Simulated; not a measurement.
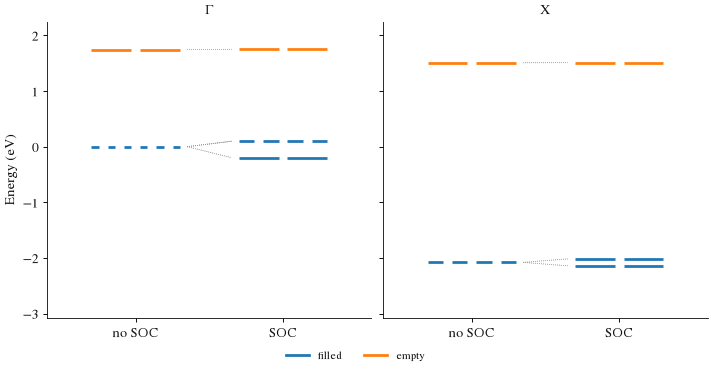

Levels at Γ and X, each bar one state with spin counted. Zero is the valence top without spin-orbit coupling, and the two sets are aligned on the mean of the six top valence states at Γ.

System: zincblende AlAs, space group F-43m, 2 atoms in the primitive cell, volume scaled by a factor 1.04; cubic a = 5.735 Å. Run without spin-orbit coupling: PBE, built-in PAW, 8×8×8 k mesh, 420 eV cutoff, Fermi-Dirac smearing of 0.05 eV. Run with it: PBE, built-in PAW, 8×8×8 k mesh, 420 eV cutoff, Fermi-Dirac smearing of 0.05 eV. Neither carries moments.

> How does spin-orbit coupling split the valence top at Γ?

The threefold valence top at Γ (six states with spin) splits into a fourfold level on top and a twofold one 0.30 eV below it, the split-off level.

> What happens to the direct gaps?

The vertical gap goes from 1.75 to 1.65 eV at Γ and from 3.59 to 3.53 eV at X. A third of the splitting is 0.10 eV, which accounts for the change at Γ: the fourfold level rises by about that much.

> And the smallest gap over all k points computed?

It narrows from 1.51 eV (valence top at Γ, conduction bottom at X) to 1.41 eV.

LDA, GGA and most meta-GGA functionals understate gaps.

Wall time of the runs with 2 atoms in the input: PBE single point, 1.6 s on one thread of Intel Xeon at 2.3 GHz; PBE single point with spin-orbit coupling, 12 s on 2 threads of Intel Xeon at 2.5 GHz (Skylake/Cascade Lake). This isn't a like-for-like benchmark. The hosts were shared, and the program was a development build.
